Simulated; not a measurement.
Single-point calculation, with input and output: TiCo₂ (part 2 of 2)

The same run, continued: TiCo₂ (Fd-3m, 6 atoms in the cell); DFT PBEsol, scalar-relativistic, plane waves, PAW, spin-polarised; cutoff 420 eV, 10×10×10 k-mesh, Gaussian smearing of 0.1 eV, collinear spins. The structure derives from an entry of the Crystallography Open Database. It belongs to a series of runs on one base structure; here: large parallel starting moments.

Output, continued:
```
--- Forces (eV/Å), atoms counted from 1 ---
  atom   1  Ti     0.00000000     0.00000000     0.00000000
  atom   2  Ti     0.00000000     0.00000000    -0.00000000
  atom   3  Co     0.00000000    -0.00000000     0.00000000
  atom   4  Co     0.00000000    -0.00000000    -0.00000000
  atom   5  Co     0.00000000     0.00000000     0.00000000
  atom   6  Co     0.00000000    -0.00000000     0.00000000
  max |Σ_I F_I| component: 2.31e-17 eV/Å
--- Stress (GPa, compression-positive) ---
      -11.667521       0.000000       0.000000
       -0.000000     -11.667521       0.000000
       -0.000000       0.000000     -11.667521
  P = ⅓ Tr σ = -11.6675 GPa (-116.675 kbar)
--- Band table (eV; the first three rows and the last of 94) ---
  k-point 0 ↑: bands = ["-78.3269", "-78.2589", "-78.2589", "-78.2589", "-42.0636", "-41.7968", "-41.7968", "-41.7968", "-41.7000", "-41.7000", "-41.5581", "-41.5581", "-41.5581", "-41.5460", "-41.5460", "-41.5460", "-39.9053", "-39.8218", "-16.3040", "-16.3040", "-16.3040", "-16.1180", "-16.1180", "-16.1180", "8.7391", "11.9417", "12.7265", "12.7265", "12.7265", "13.5149", "13.5149", "13.5149", "13.8014", "13.8014", "15.6877", "15.6877", "15.7269", "15.7269", "15.7269", "15.8189", "15.8189", "15.8583", "15.8583", "15.8583", "16.2135", "16.2135", "16.2135", "17.2135", "17.2135", "17.2135", "17.7852", "17.7852", "17.7852", "18.0505", "19.4434", "19.4434", "22.3897", "22.3897", "22.3897", "24.7187", "24.7187", "24.7187", "24.8943", "26.1448", "26.1448", "26.4418"]
  k-point 1 ↑: bands = ["-78.3257", "-78.2602", "-78.2589", "-78.2589", "-42.0566", "-41.7959", "-41.7937", "-41.7937", "-41.6985", "-41.6985", "-41.5666", "-41.5599", "-41.5599", "-41.5489", "-41.5489", "-41.5460", "-39.9035", "-39.8233", "-16.3060", "-16.3060", "-16.3033", "-16.1193", "-16.1161", "-16.1161", "8.8511", "11.9873", "12.7406", "12.7521", "12.7521", "13.4601", "13.5461", "13.5461", "13.8236", "13.8236", "15.4658", "15.4658", "15.5728", "15.6298", "15.6298", "15.8086", "15.8086", "15.8536", "15.9992", "15.9992", "16.1732", "16.3153", "16.3153", "17.2135", "17.2283", "17.2717", "17.2717", "17.7599", "17.7599", "18.5706", "19.4180", "19.4180", "21.7950", "22.3161", "22.3161", "24.7210", "24.7210", "24.9268", "25.4818", "25.4818", "25.5688", "26.3054"]
  k-point 2 ↑: bands = ["-78.3222", "-78.2637", "-78.2589", "-78.2589", "-42.0371", "-41.7928", "-41.7856", "-41.7856", "-41.6932", "-41.6932", "-41.5906", "-41.5698", "-41.5698", "-41.5526", "-41.5526", "-41.5460", "-39.8984", "-39.8276", "-16.3108", "-16.3108", "-16.3020", "-16.1221", "-16.1110", "-16.1110", "9.1784", "12.0979", "12.7828", "12.8231", "12.8231", "13.3097", "13.6354", "13.6354", "13.8928", "13.8928", "15.1890", "15.2309", "15.2309", "15.2923", "15.2923", "15.8222", "15.8222", "15.8415", "15.8554", "16.0728", "16.0728", "16.5982", "16.5982", "16.7912", "17.2134", "17.3306", "17.3306", "17.7465", "17.7465", "19.1361", "19.3654", "19.3654", "20.7985", "22.0537", "22.0537", "24.4158", "24.4158", "25.1620", "25.5261", "25.5261", "26.1791", "27.2411"]
  k-point 46 ↓: bands = ["-77.4101", "-77.4101", "-77.3753", "-77.3753", "-40.9964", "-40.9964", "-40.8661", "-40.8661", "-40.8124", "-40.8124", "-40.7985", "-40.7985", "-40.7380", "-40.7380", "-40.7092", "-40.7092", "-40.1094", "-40.1094", "-16.5997", "-16.5997", "-16.4663", "-16.4663", "-16.3322", "-16.3322", "11.9392", "11.9392", "12.9719", "12.9719", "14.0289", "14.0289", "14.1671", "14.1671", "14.4271", "14.4271", "14.7460", "14.7460", "15.1302", "15.1302", "15.3183", "15.3183", "15.6276", "15.6276", "16.2417", "16.2417", "16.9911", "16.9911", "17.3266", "17.3266", "17.7320", "17.7320", "18.1227", "18.1227", "18.9082", "18.9082", "18.9887", "18.9887", "19.1747", "19.1747", "22.7068", "22.7068", "25.7767", "25.7767", "28.8771", "28.8771", "29.0535", "29.0535"]
--- Löwdin populations: 6 sites ---
  site symbol       q [e]    m [muB]
     0     Ti     11.7695    -0.3500
     1     Ti     11.7695    -0.3500
     2     Co     16.8324     0.7437
     3     Co     16.8324     0.7437
     4     Co     16.8324     0.7437
     5     Co     16.8324     0.7437
  spilling = 0.012297 (of n_electrons = 92.000000)
```

File populations.tsv:
```
# site	symbol	l	j	q_up	q_dn
# orbitals = lowdin
# n_electrons = 92.000000
# spilling = 0.012297
0	Ti	0_3S	-	0.970910	0.970926
0	Ti	0_4S	-	0.456176	0.454158
0	Ti	1_3P	-	2.996263	2.996862
0	Ti	2_3D	-	1.286407	1.637843
1	Ti	0_3S	-	0.970910	0.970926
1	Ti	0_4S	-	0.456176	0.454158
1	Ti	1_3P	-	2.996263	2.996862
1	Ti	2_3D	-	1.286407	1.637843
2	Co	0_3S	-	0.991897	0.992115
2	Co	0_4S	-	0.475118	0.480144
2	Co	1_3P	-	2.998394	2.998323
2	Co	2_3D	-	4.322637	3.573774
3	Co	0_3S	-	0.991897	0.992115
3	Co	0_4S	-	0.475118	0.480144
3	Co	1_3P	-	2.998394	2.998323
3	Co	2_3D	-	4.322637	3.573774
4	Co	0_3S	-	0.991897	0.992115
4	Co	0_4S	-	0.475118	0.480144
4	Co	1_3P	-	2.998394	2.998323
4	Co	2_3D	-	4.322637	3.573774
5	Co	0_3S	-	0.991897	0.992115
5	Co	0_4S	-	0.475118	0.480144
5	Co	1_3P	-	2.998394	2.998323
5	Co	2_3D	-	4.322637	3.573774
```

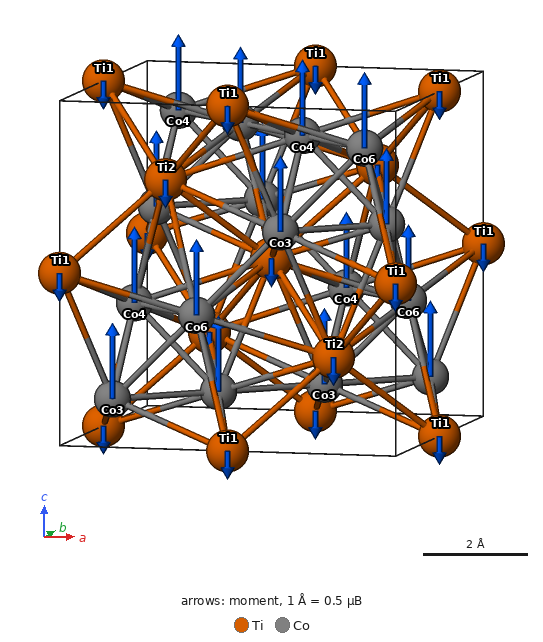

*Magnetic moments of the sites as blue arrows (ball-and-stick view of the cell 4 times as large as that of the calculation, set on its symmetry axes, seen slightly off an axis; atoms are numbered from 1 in the order of the input); small moments hardly show. The run is collinear, so the axis drawn is arbitrary.*

Site moments: all 4 Co atoms (0.74 μB); Ti1, Ti2 (−0.28 μB). They are counted near the atoms and needn't add up to the moment of the cell.

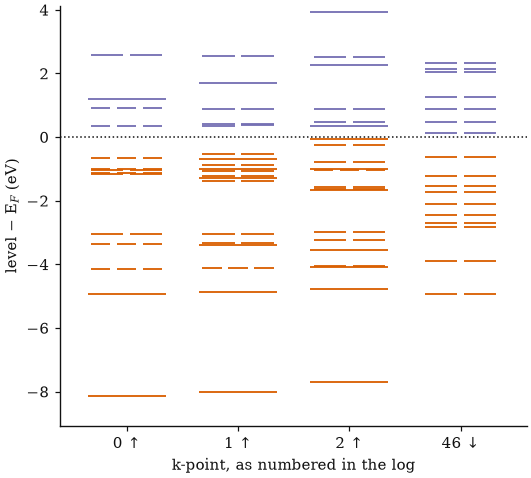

*Kohn–Sham levels near the Fermi level (dotted) at the few k-points that the log prints; levels within 0.02 eV of each other stand side by side.*

The system is metallic on the full mesh.

The run was set up as follows.

Input:
```yaml
crystal:
  lattice:
    - [0.0, 3.352, 3.352]
    - [3.352, 0.0, 3.352]
    - [3.352, 3.352, 0.0]
  atoms:
    - { symbol: Ti, position: [0.5, 0.5, 0.5] }
    - { symbol: Ti, position: [0.75, 0.75, 0.75] }
    - { symbol: Co, position: [0.125, 0.125, 0.125], spin: 4.5 }
    - { symbol: Co, position: [0.625, 0.125, 0.125], spin: 4.5 }
    - { symbol: Co, position: [0.125, 0.125, 0.625], spin: 4.5 }
    - { symbol: Co, position: [0.125, 0.625, 0.125], spin: 4.5 }
basis:
  ecutwfc: 420
kpoints:
  mp_grid: { grid: [10, 10, 10] }
hamiltonian:
  xc: pbesol
scf:
  occupations: { method: gaussian, width: 0.1 }
  lower_state_search: "off"
output:
  forces: true
  stress: true
  eigenvalues: true
  populations: true
magnetization:
  spin_polarized: true
```

Command:
```bash
dft run input.yaml --threads 1 --pin off --max-ram 2560MiB --backend cpu --events-out ev --progress --plain --runs-dir out
```

Results in brief:

| quantity | value |
| --- | --- |
| outcome | converged |
| space group (tolerance 0.01 Å) | Fd-3m (227) |
| electrons treated | 92 |
| free energy | −25321.6778 eV |
| Fermi energy | 16.864 eV |
| gap on the k-point mesh | none (metallic) |
| net moment of the cell | 2.17 μB |
| integrated absolute moment | 3.81 μB |
| pressure | −11.67 GPa |
| largest force (length of the vector) | under 0.001 eV/Å |
| hardware | 1 thread of Intel Xeon @ 2.50GHz (Skylake/Cascade Lake), 189 GiB of memory available, shared host |
| wall time | 1.9 min |
| peak memory | 0.62 GiB |

Remarks:

The cell is under a tension of 11.7 GPa at this level, so it is not at its volume of zero pressure.
